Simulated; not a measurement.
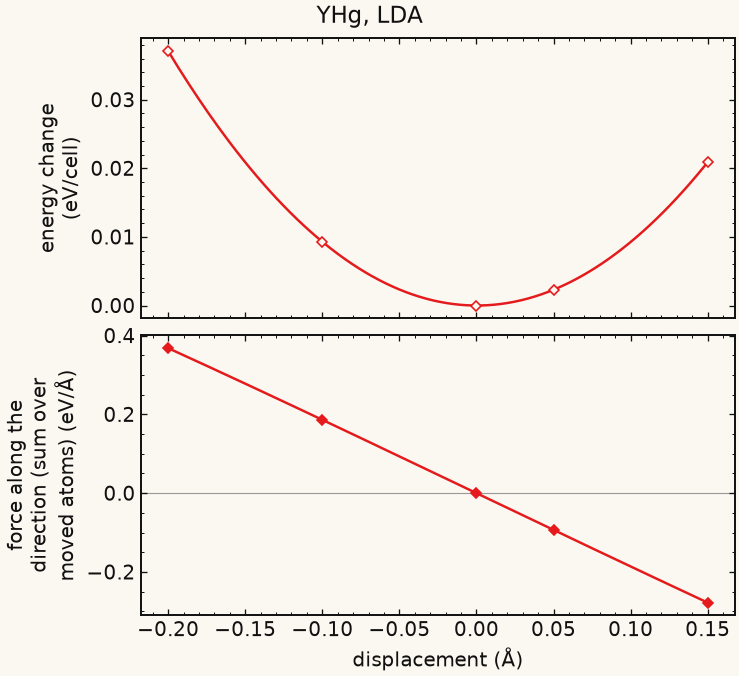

Plotted: energy change and force along the direction (sum over moved atoms) against displacement for YHg, space group Pm-3m (No. 221).

The given structure:
```yaml
crystal:
  lattice:
    - [3.68200, 0.00000, 0.00000]
    - [0.00000, 3.68200, 0.00000]
    - [0.00000, 0.00000, 3.68200]
  atoms:
    - { symbol: Y, position: [0.50000, 0.50000, 0.50000] }
    - { symbol: Hg, position: [0.00000, 0.00000, 0.00000] }
```

Computed with an electronic-structure code: all atoms of one element of a crystal moved along a line, all else fixed, by plane-wave density functional theory with PAW datasets, free energies less that of the undisturbed cell; scalar-relativistic. Level: LDA, no spin polarisation.

| setting | value |
| --- | --- |
| wave cutoff | 420 eV |
| k mesh | 14×14×14 |
| occupations | Gaussian |
| smearing width | 0.15 eV |
| k shift | (0, 0, 0) (mesh steps) |
| start | as given |
| moved element | Y |
| direction | (0, 0, 1) (Cartesian unit vector) |

**Is the starting structure at a minimum along this coordinate?**

Yes: the energy rises on both sides of the starting structure, which is therefore a minimum along this path.

**Read off the course of the force along the direction (sum over moved atoms).**

It falls from 0.3681 eV/Å at displacement −0.20 Å to −0.2779 eV/Å at 0.15 Å, and changes sign near 0.00 Å.

Keep in mind: reference crystal is not relaxed.

The computed values:

| displacement (Å) | energy change (eV/cell) | force along the direction (sum over moved atoms) (eV/Å) |
| --- | --- | --- |
| −0.20 | 0.0371 | 0.3681 |
| −0.10 | 0.0093 | 0.1862 |
| 0.00 | 0.0000 | 0.0000 |
| 0.05 | 0.0023 | −0.0933 |
| 0.15 | 0.0209 | −0.2779 |

Time and hardware: 5 of the runs behind this (LDA single point; inputs of 2 atoms) took 2 to 7.5 s of wall time each (median 7.3 s), on one thread (processor not recorded). Launch command: `dft run input.yaml --threads 1 --pin off --max-ram 1228MiB --backend cpu --events-out ev --progress --plain --runs-dir out`. The program was a development build.
